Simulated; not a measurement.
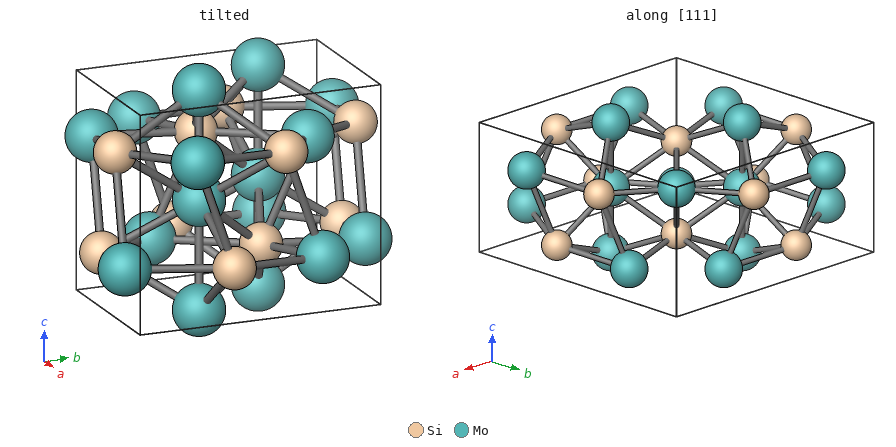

Ball-and-stick drawing of the structure, looking slightly off an axis and along [111]. The parallelepiped is the conventional unit cell.

It has the composition Si3Mo5. The symmetry is that of P6_3/mcm (No. 193), on a primitive hexagonal lattice. Atoms per cell: 16 (6 Si, 10 Mo). Around each Si lie nine Mo. Mo takes two kinds of site: 4d with six Si and two Mo; 6g with five Si. Some metal-metal contacts may not be counted. The bonds build a three-dimensional framework.

The model was built from a structure listed in the Materials Project. Earlier steps of the study may have refined or changed the cell and positions. It went into a calculation with the program.

Timing: the PBE single point behind this (16 atoms in its input) took 6.5 s of wall time on one thread of Intel Xeon 6975P-C (Granite Rapids), with a peak memory of 0.61 GiB. The host was shared with other jobs. The program was a development build.
